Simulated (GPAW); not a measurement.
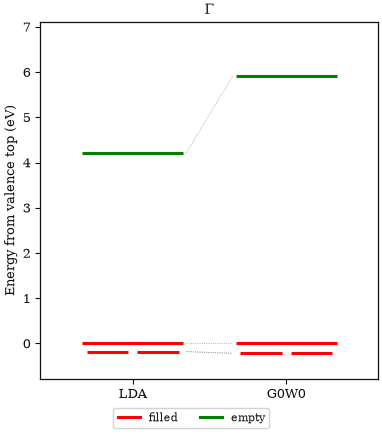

Levels at Γ in LDA and in G0W0, each set counted from its own valence top. Degenerate partners of corrected states are drawn at the same energy.

System: wurtzite AlN, space group P6_3mc, 4 atoms in the cell; a = 3.113 Å, c = 4.981 Å (hexagonal axes). Starting point: LDA, the program's PAW data sets (release 1.2.1) made for this functional, no spin polarisation, no spin-orbit coupling, 5×5×3 k mesh, 550 eV cutoff, Fermi-Dirac smearing of 0.001 eV (GPAW 26.7.0). Many-body step: G0W0 with response cutoff 100 eV, frequency model plasmon pole and response bands 94, extrapolated in the response cutoff.

What does G0W0 do to the gap?

Answer. Over the k points that were corrected, the smallest gap goes from 4.22 eV in LDA (direct at Γ) to 5.90 eV in G0W0 (direct at Γ), a change of +1.68 eV (+40 %).

What are the quasiparticle weights at the band edges?

Answer. The quasiparticle weight (renormalisation factor) lies between 0.79 and 0.82 for the top filled and first empty levels.

| k point | LDA direct gap (eV) | G0W0 direct gap (eV) |
| --- | --- | --- |
| Γ | 4.22 | 5.90 |

The k mesh is coarse (spacing up to 0.47 Å⁻¹), so the values aren't converged. The quasiparticle gap is taken among the few k points that were corrected. The long-wavelength limit can be off by a per cent or two. The mesh is finite, so these values aren't fully converged.

Timing: the GPAW run behind this (4 atoms in its input) took 2 min of wall time on one thread of AMD EPYC 7B13 (Zen 3). The host was shared, so the time is rough.
